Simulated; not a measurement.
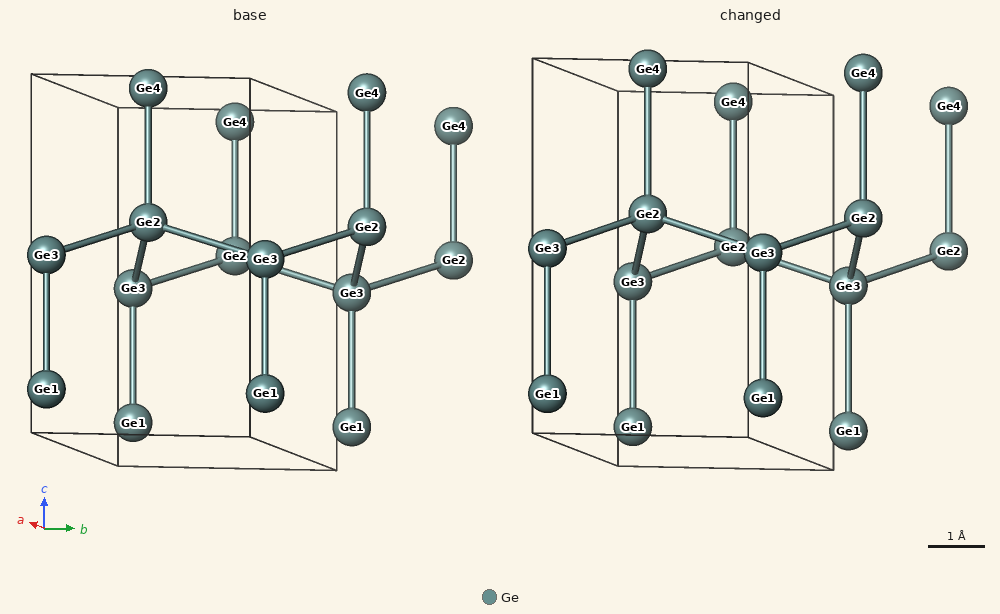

Left: a symmetric starting cell of Ge. Right: the same structure after one change, at the same scale. The picture is a ball-and-stick view of the cell of the calculation, repeated 2 × 2 × 1 with one cell outlined, seen from a free direction.

Level of theory: DFT PBEsol, scalar-relativistic, plane waves, PAW. Settings: plane-wave cutoff 420 eV; k-point mesh 12 × 12 × 6; occupations gaussian; smearing width 0.1 eV; no spin polarisation.

Question: What was changed?

Answer: The cell is strained by +4.6 % along c and −1.4 % across it (volume +1.6 %) and atoms are displaced by 0.09 Å relative to the cell: Ge4 0.09 Å along +c. No relaxation follows. The starting cell wasn't computed here and needn't be at equilibrium, so the pressure needn't be due to the change alone.

Question: And its effect?

Answer: The pressure is 0.2 GPa (not all of it need come from the change, since the unchanged cell can be under pressure at this level too). The principal stresses (compression positive) are −7.6 GPa along c and 4.1 GPa across it. The largest forces, 1.5 eV/Å, act on Ge1 and Ge4; on Ge4 it points along −c. The forces mostly point back along the displacements (cosine −0.94). Some distances before and after: Ge–Ge 2.469 → 2.673 Å, Ge–Ge 2.453 → 2.377 to 2.433 Å. The space group (tolerance 0.01 Å) goes from P6_3/mmc (No. 194) to P-3m1 (No. 164).

Run time: the PBEsol single point behind this (4 atoms in its input) took 7.6 s (wall time) on one thread (processor not recorded). The command was `dft run input.yaml --threads 1 --pin off --max-ram 1331MiB --backend cpu --events-out ev --progress --plain --runs-dir out`. The program was a development build.
